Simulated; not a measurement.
Field-gradient calculation, with input and output: Ga

Ga (I4/mmm, 1 atom in the cell), computed with DFT, PBE, PAW with the program's default frozen-core files, scalar-relativistic, no spin polarisation.

The structure derives from an entry of the Crystallography Open Database. Its volume is 1.04 times that of the source entry. It belongs to a series of runs on one base structure; here: volume scaled by 1.04, PAW files. Figures and captions count atoms from 1; the log counts them from 0 in places.

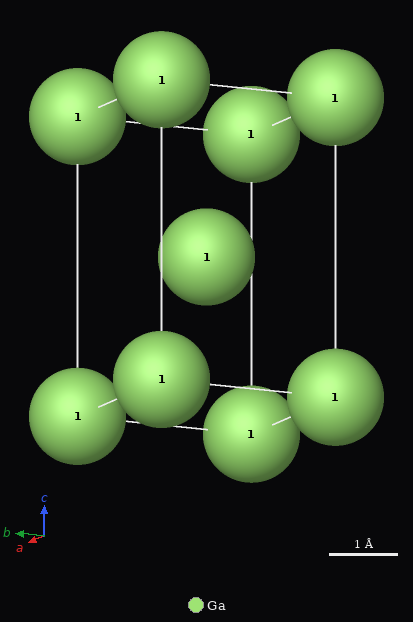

Figure 1. The structure (spheres-only view of the cell 2 times as large as that of the calculation, set on its symmetry axes, seen at an oblique angle; atoms are numbered from 1 in the order of the input).

Results in brief:

| quantity | value |
| --- | --- |
| outcome | converged |
| space group (tolerance 0.01 Å) | I4/mmm (139) |
| electrons treated | 13 |
| free energy | −3782.9973 eV |
| Fermi energy | 10.174 eV |
| pressure | 1.79 GPa |
| field gradient V_zz (10²¹ V/m²) | Ga 2.04 |
| largest force (length of the vector) | under 0.001 eV/Å |
| hardware | 1 thread of Arm Neoverse V1, 24 GiB of memory available, shared host |
| wall time | 17 s |
| peak memory | 0.47 GiB |

Remarks:

Warnings of the run: the k-point mesh lowers the symmetry that the run can use.

The input:
```yaml
crystal:
  lattice:
    - [-1.422475803, 1.422475803, 2.2583323111]
    - [1.422475803, -1.422475803, 2.2583323111]
    - [1.422475803, 1.422475803, -2.2583323111]
  atoms:
    - { symbol: Ga, position: [0.0, 0.0, 0.0] }
kpoints:
  mp_grid: { grid: [14, 14, 16] }
scf:
  occupations: { method: fermi_dirac, width: 0.05 }
hamiltonian:
  xc: pbe
  pseudopotentials: { kind: paw }
output:
  forces: true
  stress: true
  eigenvalues: true
  efg: { contact_densities: true }
  write_density: true
  write_potential: true
  elf: true
  volumetric_format: npy
```

Launched with:
```bash
dft run input.yaml --threads 1 --pin off --max-ram 3072MiB --backend cpu --events-out ev --progress --plain --runs-dir out
```

The program's output:
```
Warning: crystal.symmetry: narrowed to the stabiliser of the k-point mesh — unitary ops 16 → 4; excluded 12 operations that carry a point of the 14×14×16 mesh (shift [0, 0, 0]) off the mesh (the run samples exactly the mesh kpoints.mp_grid names, as under crystal.symmetry.detect: false, and its converged state has the mesh's symmetry, not the crystal's; ε∞, the Born charges and the force constants of a linear response (`dielectric:` by the response, `phonons.method: dfpt`) are averaged over those of the crystal's operations that the state keeps within a tolerance, where `mesh_tensors`, `unaveraged_element` or `gamma_mean_max_change_ev_ang2` stands beside them; a row that `dielectric.field_direction` solves alone is averaged likewise, with nothing beside; a Γ-centred mesh of equal divisions is mapped onto itself by every operation and keeps the whole group, as does a half-shifted one under kpoints.further_shifts: images)
Engine: dft, aarch64-unknown-linux-gnu
Pseudopotentials: kind: paw
Pseudopotential: Ga, paw, valence charge 13, recommended cutoff 420 eV (normal), Ga.paw
Functional definition: PBE
  parameter kappa = 0.804
  parameter beta = 0.06672455060314922
  exchange = pbe_x(kappa = kappa, mu = beta*pi^2/3)
  correlation = pbe_c(beta = beta)
Crystal: 1 atoms, lattice volume = 18.278 Å³
Basis set: ecut = 420 eV, 355 PW (Γ), exchange–correlation on 48×48×48 points (8 copies of the dense FFT grid, shifted against one another)
Bands: 11, of which v1, the nominal top of the filled ones, is band 7 counted from 1 (6 counted from 0)
Symmetry: 4 space group operations
k-points: 849 of 3136
Non-local potential: Ga, projectors of the file, l = 0: 2, l = 1: 2, l = 2: 3, l = 3: 1
PAW form: soft (Blöchl's): semilocal exchange-correlation on the pseudo side does not see the compensation charge
PAW one-centre angular grid: Ga, 590 points (default); XC on 64 Gauss nodes
Initial density: superposition of atomic densities (neutral atoms: chi_scale 0, normalization atom), corrected by the library's trained network
Initial wavefunctions: pseudopotential atomic-orbital guess
Functional: x = pbe(κ = 0.804, μ = 0.2195149727645171), c = pbe(β = 0.06672455060314922)
SCF iter   1: F=—  HF=-3782.997419 eV  |F-HF|=—  |Δ(HF+E_count)|=         —  Δρ=1.28e-3  dr2=1.24e-4  ethr=1.77e-3  ⟨swp⟩=5.4  Hψ=56424  notcnv=0
preconditioner: auto → none  [metal: Δε(μ)=0.015 eV  Ē_g=21.741 eV  σ=0.050 eV  W_gap=0.08  n_scr=0 (ndim 8)  ℏωp=31.3 eV  f_vac=0.000  D(μ)=0.35/eV (n_scr^D=0)]
SCF iter   2: F=—  HF=-3782.997319 eV  |F-HF|=—  |Δ(HF+E_count)|=   1.00e-4  Δρ=4.86e-4  dr2=3.76e-5  ethr=9.58e-7  ⟨swp⟩=2.0  Hψ=20846  notcnv=0
SCF iter   3: F=—  HF=-3782.997308 eV  |F-HF|=—  |Δ(HF+E_count)|=   1.12e-5  Δρ=2.79e-4  dr2=6.96e-6  ethr=2.89e-7  ⟨swp⟩=2.0  Hψ=14358  notcnv=0  defer=2
SCF iter   4: F=—  HF=-3782.997314 eV  |F-HF|=—  |Δ(HF+E_count)|=   6.92e-6  Δρ=1.48e-4  dr2=1.65e-6  ethr=5.35e-8  ⟨swp⟩=2.0  Hψ=10458  notcnv=0  defer=2
SCF iter   5: F=—  HF=-3782.997315 eV  |F-HF|=—  |Δ(HF+E_count)|=   2.53e-7  Δρ=4.48e-5  dr2=1.67e-7  ethr=1.27e-8  ⟨swp⟩=2.5  Hψ=15127  notcnv=0  defer=2
SCF iter   6: F=-3782.997315 eV  HF=-3782.997315 eV  |F-HF|=5.15e-9  |Δ(HF+E_count)|=   8.17e-8  Δρ=5.83e-6  dr2=2.96e-9  ethr=7.69e-10  ⟨swp⟩=8.6  Hψ=59384  notcnv=0
SCF 1 converged in 6 iterations: F = -3782.997315 eV  dr2 = 2.96e-9
  greatest PAW one-centre occupation: 0.994 electrons in one spin orbital (limit 2), on the Ga atom at site 0 (counted from 0), in its partial waves of l = 2
```

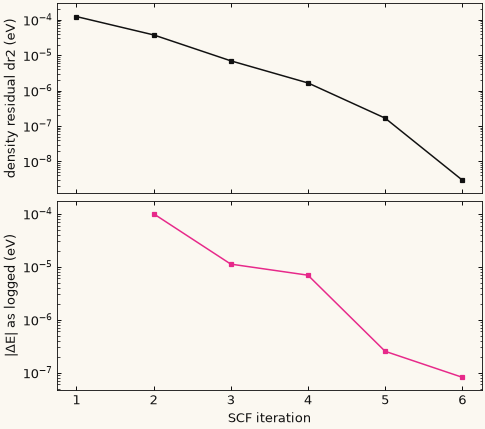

Figure 2. Convergence of the self-consistent field: density residual dr2 and size of the energy change against the SCF iteration. The residual falls at every step.

```
SCF converged after 6 iterations
Free energy (F): -3782.997315 eV
Harris-Foulkes:  -3782.997315 eV  (|F-HF|=5.15e-9)
Internal energy: -3782.994424 eV  (E = F + TS)
E sigma→0 (E₀):  -3782.995870 eV
Entropy (-TS):   -0.002890 eV (-2.890 meV/atom)
Fermi energy:    10.174287 eV
--- Per-component energies (eV) ---
  E_band       = -29.928466
  E_kinetic    = 114.904779
  E_local      = -1759.754749  (includes V_loc(G=0)·N_el)
  E_nonlocal   = 422.248632
  E_hartree    = 828.360675
  E_xc         = -69.556839
  E_vxc        = -58.368539  (∫ρ·V_xc dr)
  E_paw        = -1985.550365  (= ΣΔE_a)
  E_vpaw       = -405.676800  (= ΣTr[D̂ρ^β])
  E_aug_tail   = -0.000115  (compensation charges beyond the density's cutoff)
  E_ewald      = -1333.646442
  E_smearing   = -0.002890  (= −TS)
  E_closure    = -0.000000  (closes the sum)
  Σ components = -3782.997315   (vs F -3782.997315, Δ=0.00e0)
--- Forces (eV/Å), atoms counted from 1 ---
  atom   1  Ga     0.00000000    -0.00000000     0.00000000
  max |Σ_I F_I| component: 1.97e-31 eV/Å
--- Stress (GPa, compression-positive) ---
        1.933245      -0.128628       0.097121
       -0.128628       1.933245       0.097121
        0.097121       0.097121       1.496411
  P = ⅓ Tr σ = 1.7876 GPa (17.876 kbar)
--- PAW observables at the nuclei: V_zz in 10²¹ V/m², potentials from the cell's mean, atoms counted from 1 ---
  atom   1  Ga V_zz =    +2.044404   η = 0.0432   by run symmetry: allowed
            electrostatic potential = -4133.570777 V   contact ρ = 187444.320833 e/Å³
--- Band table (eV; the first three rows and the last of 849) ---
  k-point 0: bands = ["-4.8418", "-4.7215", "-4.7214", "-4.7012", "-4.5732", "-1.1314", "22.7374", "22.7376", "22.7533", "26.0538", "26.3456"]
  k-point 1: bands = ["-4.8278", "-4.7291", "-4.7155", "-4.6965", "-4.5799", "-0.9839", "21.6340", "21.9124", "22.2252", "24.5320", "27.3953"]
  k-point 2: bands = ["-4.7875", "-4.7511", "-4.6980", "-4.6860", "-4.5986", "-0.5391", "19.8864", "20.3865", "21.0766", "22.8277", "28.0951"]
  k-point 848: bands = ["-4.9697", "-4.8921", "-4.5133", "-4.5067", "-4.5067", "6.3089", "6.6512", "16.5537", "16.5538", "19.7285", "20.4618"]
```

File rho_z.tsv:
```
# z_ang	rho[e/angstrom^3]
# format = dft-planar-average/11
# lattice	-1.422475803	1.422475803	2.258332311
# lattice	1.422475803	-1.422475803	2.258332311
# lattice	1.422475803	1.422475803	-2.258332311
# sites	1
# site	31	0.000000000	0.000000000	0.000000000
0.000000	1.951559e0
0.126016	1.830057e0
0.252033	1.518550e0
0.378049	1.137858e0
0.504065	7.991798e-1
0.630081	5.546706e-1
0.756098	4.014923e-1
0.882114	3.126710e-1
1.008130	2.615509e-1
1.134147	2.307455e-1
1.260163	2.117688e-1
1.386179	2.013352e-1
1.512195	1.980318e-1
1.638212	2.013352e-1
1.764228	2.117688e-1
1.890244	2.307455e-1
2.016261	2.615509e-1
2.142277	3.126710e-1
2.268293	4.014923e-1
2.394309	5.546706e-1
2.520326	7.991798e-1
2.646342	1.137858e0
2.772358	1.518550e0
2.898375	1.830057e0
```

File v_z.tsv:
```
# z_ang	v_es[eV]	v_tot[eV]
# format = dft-planar-average/11
# xc	pbe
# density_cutoff_ev	1680
# datasets	Ga=:simpson_from_first_knot:soft
# lattice	-1.422475803	1.422475803	2.258332311
# lattice	1.422475803	-1.422475803	2.258332311
# lattice	1.422475803	1.422475803	-2.258332311
# sites	1
# site	31	0.000000000	0.000000000	0.000000000
0.000000	3.354496e0	-7.980364e0
0.126016	3.412302e0	-7.894851e0
0.252033	3.585247e0	-7.637827e0
0.378049	3.871935e0	-7.210604e0
0.504065	4.269249e0	-6.620259e0
0.630081	4.772748e0	-5.879161e0
0.756098	5.376688e0	-5.007912e0
0.882114	6.071020e0	-4.043049e0
1.008130	6.829789e0	-3.041880e0
1.134147	7.596457e0	-2.080405e0
1.260163	8.276541e0	-1.256157e0
1.386179	8.756764e0	-6.833469e-1
1.512195	8.933502e0	-4.738291e-1
1.638212	8.756764e0	-6.833469e-1
1.764228	8.276541e0	-1.256157e0
1.890244	7.596457e0	-2.080405e0
2.016261	6.829789e0	-3.041880e0
2.142277	6.071020e0	-4.043049e0
2.268293	5.376688e0	-5.007912e0
2.394309	4.772748e0	-5.879161e0
2.520326	4.269249e0	-6.620259e0
2.646342	3.871935e0	-7.210604e0
2.772358	3.585247e0	-7.637827e0
2.898375	3.412302e0	-7.894851e0
```

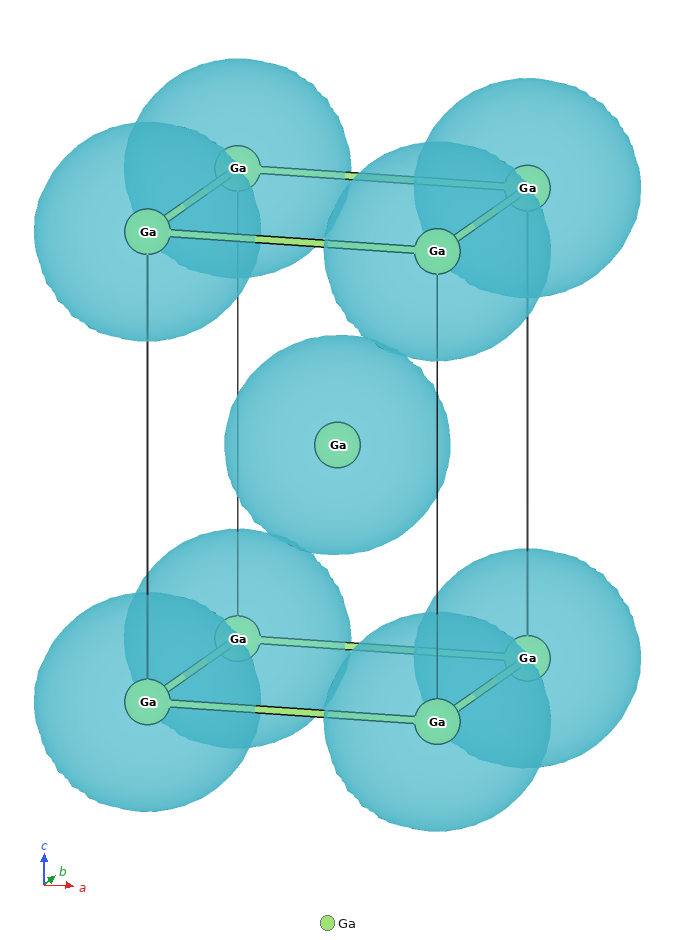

Figure 3. Isosurface of the valence pseudo-density at 0.3 e/Å³ (cyan), seen slightly off an axis. Sticks mark near contacts. The outline is the cell set on symmetry axes. At this value the density breaks into separate islands; it holds about 80 % of the electrons treated as valence (semicore included). It is pinched off along the Ga–Ga (2.84 Å) contacts. On the grid the lowest density along these lines, outside the cores, is 0.21 e/Å³ (Ga–Ga, 2.84 Å). The plotted fields are those of the smooth pseudo-waves, so they aren't physical inside the PAW spheres.

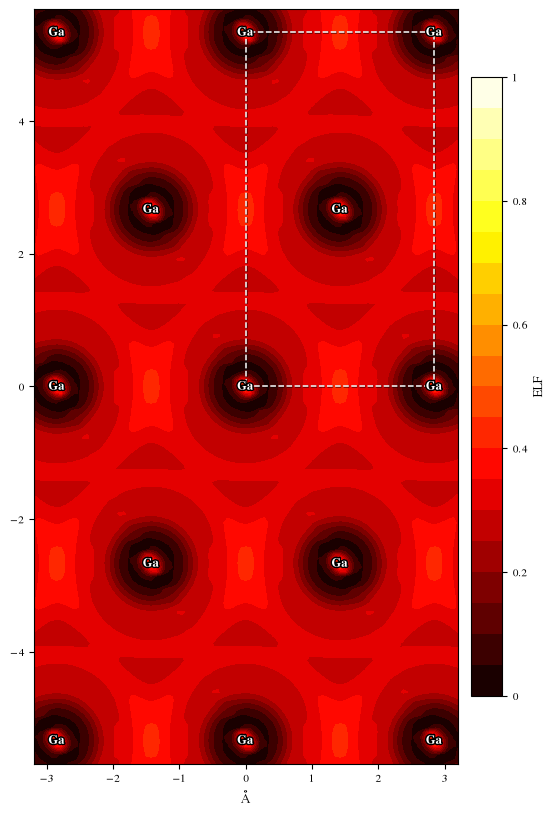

Figure 4. ELF on the (011̄) plane of the conventional cell. Ga–Ga (2.84 Å): the ELF is about 0.40 at the midpoint, which marks nearly free electrons, as in a simple metal. The strong features right at Ga lie inside the PAW spheres (semicore, d or f shells) and say nothing about bonding.
